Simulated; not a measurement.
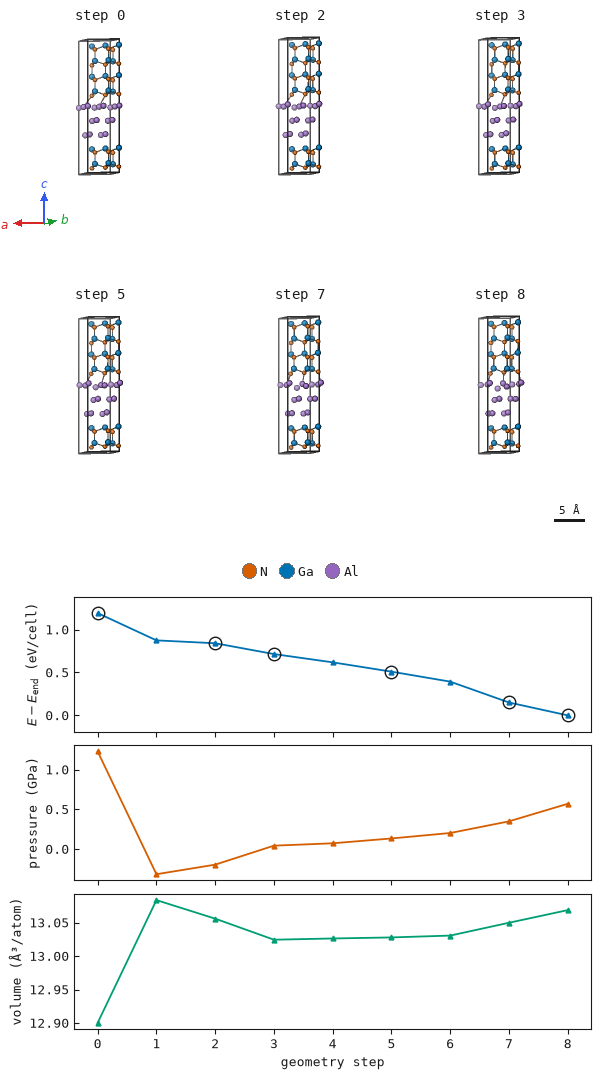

Frames of a relaxation of an interface cell of composition Al$_{2}$Ga$_{3}$N$_{3}$, marked on the history of the run. The picture is a ball-and-stick view of the cell of the calculation (origin shifted), seen from a free direction.

Case: film shifted by (0, 0) in the plane.

Method: DFT PBE, scalar-relativistic, plane waves, PAW. (plane-wave cutoff 420 eV; k-point mesh 9 × 9 × 2; occupations gaussian; smearing width 0.1 eV; no spin polarisation; cell relaxed at fixed a, b, gamma, alpha, beta; force threshold 0.02 eV/Å; at most 70 steps)

Describe the path.

The run was cut off at its time limit before it had confirmed the relaxation, so the last structure need not be the relaxed one. The atom that moves furthest relative to the cell is an Al atom (0.84 Å roughly along [−2 1 0]). Largest moves by element: Al 0.84 Å, N 0.29 Å, Ga 0.27 Å. The drawn cell changes as follows: a = b unchanged at 5.574 Å, c 23.010 → 23.310 Å (+1.3 %); the volume changes by +1.3 %. Near-neighbour distances that change, for instance: Al–N 2.491 → 1.919 Å, Al–N 2.522 → 2.064 Å, Ga–N 1.967 → 2.004 Å, Ga–N 1.967 → 1.955 Å. Among the angles between lasting bonds that change: Ga–N–Al 111.6° → 123.2°, Ga–N–Al 106.7° → 100.6°, Ga–N–Al 109.2° → 104.1°. Over 8 geometry steps the energy falls by 1.192 eV per cell of the calculation. Largest force component: 0.81 eV/Å at the start, 0.55 eV/Å at the end. The pressure goes from 1.23 to 0.57 GPa. From step 0 to 2: an Al atom moves most (0.15 Å), volume +1.2 %, energy −0.351 eV per cell of the calculation. From step 2 to 3: an Al atom moves most (0.20 Å), volume −0.2 %, energy −0.126 eV per cell of the calculation. From step 3 to 5: an Al atom moves most (0.22 Å), energy −0.205 eV per cell of the calculation. From step 5 to 7: an Al atom moves most (0.29 Å), volume +0.2 %, energy −0.359 eV per cell of the calculation. From step 7 to 8: an Al atom moves most (0.19 Å), volume +0.1 %, energy −0.150 eV per cell of the calculation.

```
step  E − E(0), meV/atom  largest force component, eV/Å  pressure, GPa  volume, Å³/atom
   0                0.00                         0.8079           1.23           12.900
   1               -6.62                         0.4269          -0.32           13.084
   2               -7.32                         0.3503          -0.20           13.056
   3               -9.94                         0.2742           0.04           13.024
   4              -11.95                         0.4564           0.07           13.026
   5              -14.22                         0.5434           0.13           13.028
   6              -16.64                         0.5532           0.20           13.031
   7              -21.70                         0.4061           0.35           13.050
   8              -24.83                         0.5525           0.57           13.069
```

Run time: the PBE cell relaxation behind this (48 atoms in its input) was stopped at its time limit after 85 min of wall time on 8 threads of Intel Xeon at 2.5 GHz (Skylake/Cascade Lake), with a peak memory of 11 GiB. Launch command: `dft run input.yaml --threads 8 --pin off --max-ram 20480MiB --backend cpu --events-out ev --progress --plain --runs-dir out`. The host was shared with other jobs. The program was a development build.
